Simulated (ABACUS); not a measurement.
**Energy of RhH along an even scaling of the cell**

System: RhH (Fm-3m, 2 atoms in the cell).
Method: Kohn-Sham DFT of a periodic cell, PBE, PseudoDojo NC SR 0.4.1 PBE standard, no spin polarisation (ABACUS 3.10.1).

The 7 runs differ only in the geometry, by an even scaling of the cell at fixed fractional positions. The structure derives from a Materials Project entry.

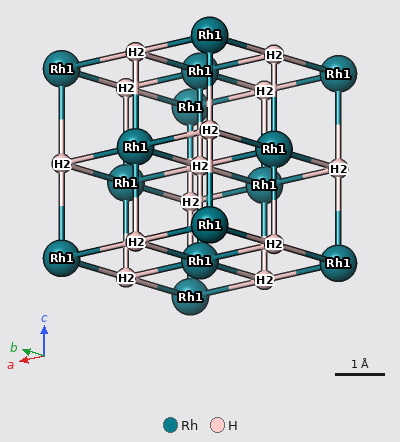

Figure 1. The structure of run 4 (ball-and-stick view of the cell 4 times as large as that of the calculation, set on its symmetry axes, seen at an oblique angle; atoms are numbered from 1 in the order of the input).

## Input of run 4
```
INPUT_PARAMETERS
suffix              HRh
calculation         scf
basis_type          pw
pseudo_dir          ./
symmetry            1
dft_functional      pbe
ecutwfc             89
pseudo_rcut         10
nspin               1
nbands              13
ks_solver           dav
smearing_method     fd
smearing_sigma      0.00367493
scf_thr             1e-08
scf_nmax            100
mixing_type         broyden
mixing_beta         0.7
cal_force           1
cal_stress          1
kpar                4
```

## File STRU of run 4
```
ATOMIC_SPECIES
Rh 102.9055 Rh.upf
H 1.0080 H.upf

LATTICE_CONSTANT
1.8897261246

LATTICE_VECTORS
0.0000000000 2.0124788818 2.0124788818
2.0124788818 0.0000000000 2.0124788818
2.0124788818 2.0124788818 0.0000000000

ATOMIC_POSITIONS
Direct

Rh
0.0
1
0.0000000000 0.0000000000 0.0000000000 1 1 1

H
0.0
1
0.5000000000 0.5000000000 0.5000000000 1 1 1
```

## File KPT of run 4
```
K_POINTS
0
Gamma
11 11 11 0 0 0
```

Command:
```bash
OMP_NUM_THREADS=1 mpirun -np 4 abacus > log
```

Run 2 differs from it as follows:
```diff
-0.0000000000 2.0124788818 2.0124788818
-2.0124788818 0.0000000000 2.0124788818
-2.0124788818 2.0124788818 0.0000000000
+0.0000000000 1.9852798871 1.9852798871
+1.9852798871 0.0000000000 1.9852798871
+1.9852798871 1.9852798871 0.0000000000
```

## Results, with one run withheld

```csv
run,volume per atom (Å³),"free energy per atom, from the lowest run given (meV)",pressure (GPa)
1,7.662,33.48,19.99
2,7.825,?,?
3,7.988,5.61,7.74
4,8.151,0.33,2.60
5,8.314,0.00,−1.98
6,8.477,4.08,−6.06
7,8.640,12.07,−9.69
```

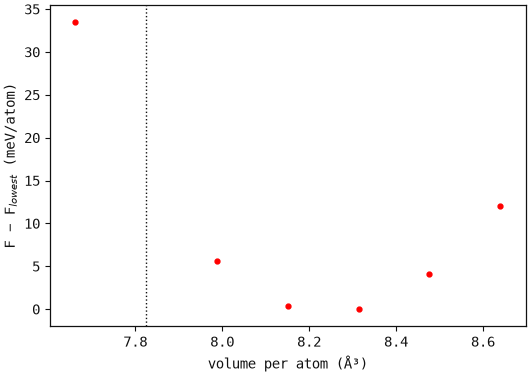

Figure 2. Free energy per atom of the runs given; the dotted line marks run 2.

Fit the runs given and predict run 2.

A cubic polynomial in V^(−2/3) (the Birch–Murnaghan form), fitted to the 6 runs given, misses them by at most 0.01 meV per atom. With x = V^(−2/3) − 0.24602 Å⁻², it reads F = −0.21855 + 428.42 x + 2.2265e+05 x² + 3.7654e+05 x³ (meV per atom). At run 2 it gives 16.43 meV per atom, and the run itself gives 16.43. The slope of the fit gives a pressure −dF/dV of 13.58 GPa there, and the run prints 13.51 GPa. The two needn't agree exactly: the fit is approximate, and the printed stress carries an error of its own. The fit has its minimum at 8.243 Å³ per atom, where V d²F/dV² gives 230 GPa: the bulk modulus at this level, since symmetry fixes the shape and the positions.

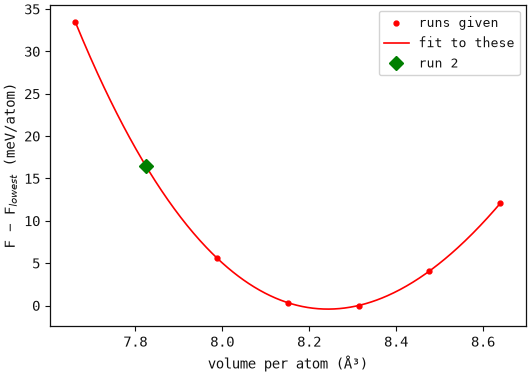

Figure 3. The fit and the withheld run.

## Some lines of the output (run 2)
```
[...]
                          Volume (Bohr^3) = 105.607
                             Volume (A^3) = 15.6493
 E_Fermi        1.6294575764         22.1699076886
 E_Fermi        1.4881613003         20.2474732272
 E_Fermi        1.5479098750         21.0603942905
 E_Fermi        1.5449208654         21.0197267280
 E_Fermi        1.5447186953         21.0169760638
 E_KS(sigma->0) -235.7343113044      -3207.3298478457
 E_Fermi        1.5447265429         21.0170828357
 final etot is -3207.338797 eV
 EFERMI = 21.017082836 eV
 TOTAL-PRESSURE: 135.136588 KBAR
 !FINAL_ETOT_IS -3207.3387970315534403 eV
```

Timing: 7 timed runs behind this (PBE equation of state; inputs of 2 atoms) needed 2.9 to 4.9 s of wall time each (median 4.7 s), on 4 MPI ranks of AMD EPYC 7B13 (Zen 3). The hosts were shared, so the times are rough.
